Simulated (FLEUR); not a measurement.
## A series of single points on TaSe2

System: TaSe2 (P-3m1, 3 atoms in the cell).
Method: Kohn-Sham DFT of a periodic cell, PBEsol, all-electron, no spin polarisation (FLEUR MaX-R8.1 (later development tree)).

The 7 runs differ only in the geometry, by an even scaling of the cell at fixed fractional positions. The structure derives from a Materials Project entry.

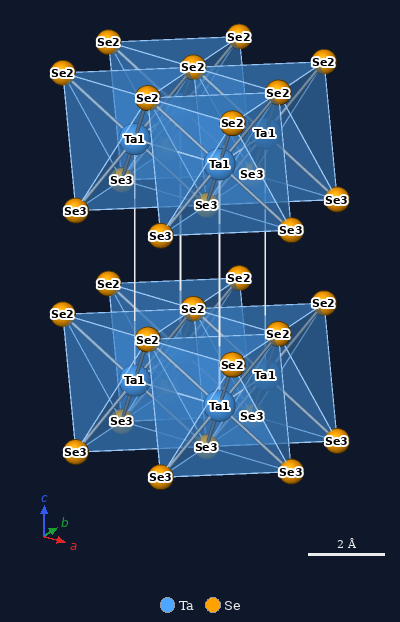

Figure 1. The structure of run 4 (polyhedral view of the cell of the calculation, seen slightly off an axis; polyhedra are completed across the faces of the cell; atoms are numbered from 1 in the order of the input). An atom can appear more than once, as a periodic image.

**Input of run 4**
```
<?xml version="1.0" encoding="UTF-8" standalone="no"?>
<fleurInput fleurInputVersion="0.39">
   <comment>
      TaSe2                                                                                               
   </comment>
   <calculationSetup>
      <cutoffs Kmax="4.97" Gmax="15.4" GmaxXC="15.4" numbands="0"/>
      <scfLoop itmax="60" minDistance="0.00001" maxIterBroyd="15" imix="Anderson" alpha="0.05" precondParam="0.0" spinf="2.0" sdNocoIR="T"/>
      <coreElectrons ctail="T" frcor="F" kcrel="0" coretail_lmax="0"/>
      <xcFunctional name="PBEs" relativisticCorrections="F"/>
      <magnetism jspins="1"/>
      <soc l_soc="F" theta="0.0" phi="0.0" spav="F"/>
      <expertModes spex="0" secvar="F"/>
      <geometryOptimization l_f="F" forcealpha="1.0" forcemix="BFGS" epsdisp="0.00001" epsforce="0.00001"/>
      <ldaU l_linMix="F" mixParam="0.05" spinf="1.0"/>
   </calculationSetup>
   <cell>
      <bzIntegration valenceElectrons="59.0" mode="hist" fermiSmearingEnergy="0.00183747">
         <kPointListSelection listName="default-1"/>
         <!-- k-points included here -->
         <xi:include xmlns:xi="http://www.w3.org/2001/XInclude" href="kpts.xml"> </xi:include>
      </bzIntegration>
      <!-- symmetry operations included here -->
      <xi:include xmlns:xi="http://www.w3.org/2001/XInclude" href="sym.xml"> </xi:include>
      <bulkLattice scale="1.0">
         <bravaisMatrix>
            <row-1>    6.6326508514281111     0.0000000000000000     0.0000000000000000</row-1>
            <row-2>   -3.3163254258085417     5.7440441317789874     0.0000000000000000</row-2>
            <row-3>    0.0000000000000000     0.0000000000000000    12.4714343587251157</row-3>
         </bravaisMatrix>
      </bulkLattice>
   </cell>
   <atomSpecies>
      <species name="Tantalum (Ta)" element="Ta" atomicNumber="73">
         <mtSphere radius="2.44" gridPoints="829" logIncrement="0.016"/>
         <atomicCutoffs lmax="10" lnonsphr="10"/>
         <electronConfig flipSpins="F">
            <coreConfig>(1s1/2) (2s1/2) (2p1/2) (2p3/2) (3s1/2) (3p1/2) (3p3/2) (4s1/2) (3d3/2) (3d5/2) (4p1/2) (4p3/2) (4d3/2) (4d5/2)</coreConfig>
            <valenceConfig>(5s1/2) (5p1/2) (5p3/2) (6s1/2) (4f5/2) (4f7/2) (5d3/2) (5d5/2)</valenceConfig>
            <stateOccupation state="(5d3/2)" spinUp="0.600000" spinDown="0.600000"/>
            <stateOccupation state="(5d5/2)" spinUp="0.900000" spinDown="0.900000"/>
         </electronConfig>
         <energyParameters s="6" p="6" d="5" f="4"/>
         <lo type="SCLO" l="0" n="5" eDeriv="0"/>
         <lo type="SCLO" l="1" n="5" eDeriv="0"/>
         <lo type="SCLO" l="2" n="5" eDeriv="2"/>
         <lo type="SCLO" l="3" n="4" eDeriv="2"/>
      </species>
      <species name="Selenium (Se)" element="Se" atomicNumber="34">
         <mtSphere radius="1.97" gridPoints="675" logIncrement="0.018"/>
         <atomicCutoffs lmax="8" lnonsphr="8"/>
         <electronConfig flipSpins="F">
            <coreConfig>(1s1/2) (2s1/2) (2p1/2) (2p3/2) (3s1/2) (3p1/2) (3p3/2)</coreConfig>
            <valenceConfig>(3d3/2) (3d5/2) (4s1/2) (4p1/2) (4p3/2)</valenceConfig>
            <stateOccupation state="(4p1/2)" spinUp="0.666667" spinDown="0.666667"/>
            <stateOccupation state="(4p3/2)" spinUp="1.333333" spinDown="1.333333"/>
         </electronConfig>
         <energyParameters s="4" p="4" d="4" f="4"/>
         <lo type="SCLO" l="2" n="3" eDeriv="0"/>
         <lo type="SCLO" l="0" n="4" eDeriv="2"/>
         <lo type="SCLO" l="1" n="4" eDeriv="2"/>
         <lo type="SCLO" l="3" n="4" eDeriv="2"/>
      </species>
   </atomSpecies>
   <atomGroups>
      <atomGroup species="Tantalum (Ta)">
         <relPos label="                   1">.0000000000 .0000000000 .0000000000</relPos>
         <force calculate="T" relaxXYZ="TTT"/>
      </atomGroup>
      <atomGroup species="Selenium (Se)">
         <relPos label="                   2">1.000/3.000 -1.000/3.000 .2466072700</relPos>
         <relPos label="                   3">-1.000/3.000 1.000/3.000 -.2466072700</relPos>
         <force calculate="T" relaxXYZ="TTT"/>
      </atomGroup>
   </atomGroups>
   <output dos="F" band="F" slice="F">
      <checks vchk="F" cdinf="F"/>
      <bandDOS minEnergy="-.5*Htr" maxEnergy="0.5*Htr" sigma="0.015" storeEVData="T"/>
      <vacuumDOS vacdos="F" integ="F" star="F" nstars="0" locx1="0.0" locy1="0.0" locx2="0.0" locy2="0.0" nstm="0" tworkf="0.0"/>
      <unfoldingBand unfoldBand="F" supercellX="1" supercellY="1" supercellZ="1"/>
      <plotting iplot="0" polar="F">
         <plot TwoD="T" vec1="  1.0  0.0  0.0" vec2="  0.0  1.0  0.0" vec3="  0.0  0.0  1.0" zero="  0.0  0.0  0.0" file="plot"/>
      </plotting>
      <chargeDensitySlicing numkpt="0" minEigenval="0.0" maxEigenval="0.0" nnne="0" pallst="F"/>
      <specialOutput eonly="F"/>
      <moessbauerParams electricFieldGradient="T" isomerShift="T" coreHyperfine="T" valenceHyperfine="T"/>
      <magneticCircularDichroism mcd="F" energyLo="-10.0" energyUp="0.0"/>
   </output>
  <!-- We include the file relax.xml here to enable relaxations (see documentation) -->
  <xi:include xmlns:xi="http://www.w3.org/2001/XInclude" href="relax.xml"> <xi:fallback/> </xi:include>
</fleurInput>
```

Command:
```bash
inpgen -f crystal.txt -profile fastHighL; mpirun -n 4 fleur_MPI -pe_per_kpt 1
```

Run 3 has the same physical settings and fractional positions; its lattice vectors (Å) are:
```
   3.486291    0.000000    0.000000
  -1.743145    3.019217    0.000000
   0.000000    0.000000    6.555305
```

**Results, with one run withheld**

```tsv
run	volume per atom (Å³)	free energy per atom, from the lowest run given (meV)
1	22.061	8.68
2	22.531	0.00
3	23.000	?
4	23.469	2.83
5	23.939	13.05
6	24.408	28.34
7	24.878	48.16
```

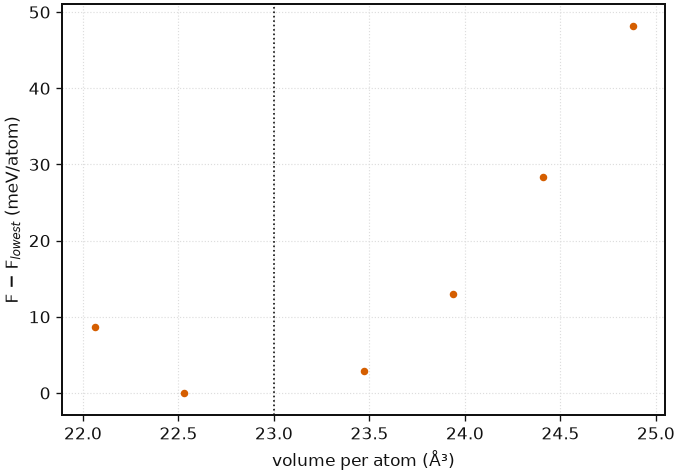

Figure 2. Free energy per atom of the runs given; the dotted line marks run 3.

What should run 3 give?

A cubic polynomial in V^(−2/3) (the Birch–Murnaghan form), fitted to the 6 runs given, misses them by at most 0.02 meV per atom. With x = V^(−2/3) − 0.12184 Å⁻², it reads F = 3.5756 − 4939.7 x + 1.111e+06 x² + 9.9529e+05 x³ (meV per atom). At run 3 it gives −1.72 meV per atom, and the run itself gives −1.70. The fit has its minimum at 22.886 Å³ per atom, where V d²F/dV² gives 107 GPa. Cell shape and fractional positions are held, so this is the stiffness under even scaling; the relaxed bulk modulus wasn't computed and can be far lower in a crystal of layers, chains or molecules like this one.

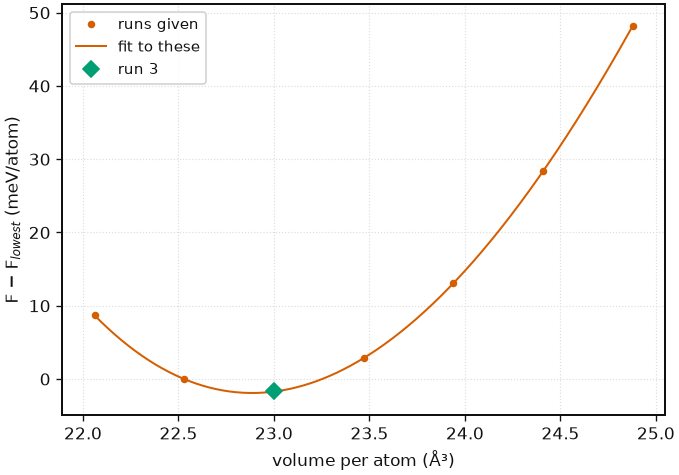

Figure 3. The fit and the withheld run.

**Output (run 3)**
```
Welcome to FLEUR        (www.flapw.de)
      MaX-Release 8.1          (www.max-centre.eu)

 ========== k-point set info ==========
 Selected k-point list: default-1
 k-point list type: mesh
 9 x 9 x 4
 Number of k points: 43

 ------------Calculation Setup---------------------------
 Number of MPI-tasks      :            4
 Number of PE/node        :            4
 Number of OMP-threads    :            1
 Using exactly            1  PE per kpt
 k-points in parallel     :            4
 pe's per k-point         :            1
 No of k-point loops      :           10
 Info/Warning             : your k-point parallelism is not fully load-balanced
 Using exactly            1  PE per kpt
 Using exactly            1  PE per kpt
 Using exactly            1  PE per kpt
 Eigenvalue solver        :       lapack
 Number of basis functions:         1064
 Approximate size of matrices (H+S) per k-point:         0.017 GB
 --------------------------------------------------------

 Iteration:     1   Distance:       7.84256492 me/bohr^3

 Iteration:     2   Distance:       7.12714493 me/bohr^3

 Iteration:     3   Distance:       3.61582730 me/bohr^3

 Iteration:     4   Distance:       1.57253517 me/bohr^3

 Iteration:     5   Distance:       1.19347682 me/bohr^3

 Iteration:     6   Distance:       1.04396851 me/bohr^3

 Iteration:     7   Distance:       0.19153193 me/bohr^3

 Iteration:     8   Distance:       0.17341448 me/bohr^3

 Iteration:     9   Distance:       0.05140129 me/bohr^3

 Iteration:    10   Distance:       0.03791464 me/bohr^3

 Iteration:    11   Distance:       0.00756496 me/bohr^3

 Iteration:    12   Distance:       0.00378068 me/bohr^3

 Iteration:    13   Distance:       0.00135144 me/bohr^3

 Iteration:    14   Distance:       0.00040091 me/bohr^3

 Iteration:    15   Distance:       0.00023286 me/bohr^3

 Iteration:    16   Distance:       0.00019097 me/bohr^3

 Iteration:    17   Distance:       0.00010204 me/bohr^3

 Iteration:    18   Distance:       0.00005791 me/bohr^3

 Iteration:    19   Distance:       0.00001479 me/bohr^3

 Iteration:    20   Distance:       0.00001569 me/bohr^3

 Iteration:    21   Distance:       0.00000485 me/bohr^3

 ********************************************************************
 Run finished successfully
 Stop message:
   all done
 ********************************************************************
```

Notes: Spin–orbit coupling is left out, which matters for Ta.

Wall-clock times with 3 atoms in the input: PBEsol equation of state (6 runs), 67 to 89 s each; PBEsol single point, 79 s. They ran on 4 MPI ranks of Intel Xeon 6975P-C (Granite Rapids). The times give a sense of scale, and aren't a controlled comparison. The hosts were shared with other jobs, which can slow a run.
